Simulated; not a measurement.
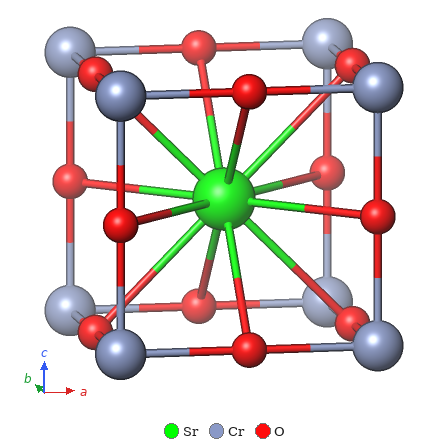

System: SrCrO₃, space group Pm-3m (No. 221). The picture shows the cell.

Structure:
```yaml
crystal:
  lattice:
    - [3.89320, 0.00000, 0.00000]
    - [0.00000, 3.89320, 0.00000]
    - [0.00000, 0.00000, 3.89320]
  atoms:
    - { symbol: Sr, position: [0.50000, 0.50000, 0.50000] }
    - { symbol: Cr, position: [0.00000, 0.00000, 0.00000] }
    - { symbol: O, position: [0.50000, 0.00000, 0.00000] }
    - { symbol: O, position: [0.00000, 0.50000, 0.00000] }
    - { symbol: O, position: [0.00000, 0.00000, 0.50000] }
```

Method: several magnetic starts of one crystal ranked at fixed atoms, signs over the magnetic atoms (u up, d down), a propagation vector with a half doubling the cell with reversed moments; plane-wave DFT of a periodic cell, U on orthogonalised atomic d orbitals. Level: PBE. Hubbard U_eff: Cr 1 eV.

cell charge 0 e; exact exchange fraction 0; dispersion correction none; potentials PAW default; wave cutoff 420 eV; k mesh 10x10x10; occupation rule Gaussian; occupation width 0.05 eV.

The k mesh is that of the cell as given; doubled cells use half as many points along the doubled vectors; key: 1 = ferromagnetic; 2 = antiferromagnetic doubled q=(0 1/2 1/2).

What does the calculation give for the energy above the lowest of each magnetic start?

Among these starts the lowest is no. 2; no. 1 is 13.1 meV/atom higher.

```
magnetic start  energy above the lowest (meV/atom)  largest site moment (μB)        final order
         no. 1                                13.1                     1.716      ferromagnetic
         no. 2                                 0.0                     1.631  antiferromagnetic
```

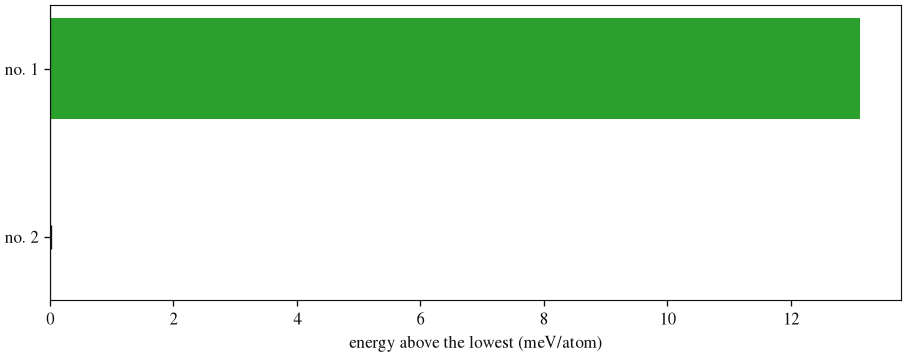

Caveats: filled bands differ between k-points; the state may not be the lowest.

Of two timed runs behind this (PBE+U single point; inputs of 5 to 10 atoms), the shorter took 84 s of wall time and the longer 3.8 min, on one thread of Arm Neoverse V1. Launch command: `dft run input.yaml --threads 1 --pin off --max-ram 2560MiB --backend cpu --events-out ev --progress --plain --runs-dir out`. The hosts were shared with other jobs. The program was a development build.
